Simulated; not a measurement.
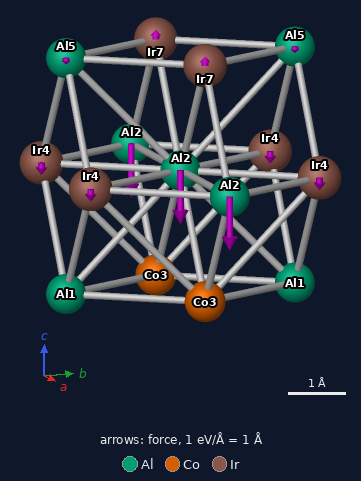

Starting geometry of a crystal of Al6CoIr5 (set up in Pmmm) with the computed forces as purple arrows. Style: ball-and-stick. Shown: the atoms within 4.2 Å of the atom that moves most (axes of the cell of the calculation), slightly off an axis.

Case: superlattice of 1 and 5 planes along [1 1 0].

All numbers below come from an electronic-structure code, DFT PBE, scalar-relativistic, plane waves, PAW. (plane-wave cutoff 420 eV; k-point mesh 12 × 8 × 4; occupations gaussian; smearing width 0.1 eV; no spin polarisation; cell and atoms relaxed; force threshold 0.01 eV/Å; at most 45 steps)

Q: Is this structure relaxed? If not, where do the atoms go?

A: It isn't relaxed: the largest force vector, on Al atoms, is 0.96 eV/Å. The atoms end up moving mostly along the starting forces (cosine between the two patterns 0.93). After 4 accepted moves (5 points after the start) the energy has fallen by 10.2 meV per atom. The largest force component goes from 0.96 to 0.0014 eV/Å. The pressure goes from 1.79 to −0.01 GPa. The SCF was repeated once at an unchanged geometry on a basis and grid sized afresh for the cell, which shifted the energy by less than 0.05 meV per atom at most. The largest moves relative to the cell, 0.12 Å, are those of Al2 and Al10. Al2 goes along −c. By element the largest moves are Al 0.12 Å, Ir 0.03 Å. Co stays in place. The volume changes by +0.5 %, with a 2.989 → 2.991 Å (+0.1 %), b 4.226 → 4.238 Å (+0.3 %), c 12.679 → 12.692 Å (+0.1 %). Among the contacts that change: Al2–Co3 2.588 → 2.496 Å, Al2–Ir7 2.588 → 2.665 Å, Al1–Al2 2.989 → 2.913 Å, Al2–Al5 2.989 → 3.061 Å. The space group stays Pmmm (No. 47). The run took 3.4 min on 2 threads of Intel(R) Xeon(R) Platinum 8488C (Sapphire Rapids), with other jobs on the host, peak memory 1.1 GiB.
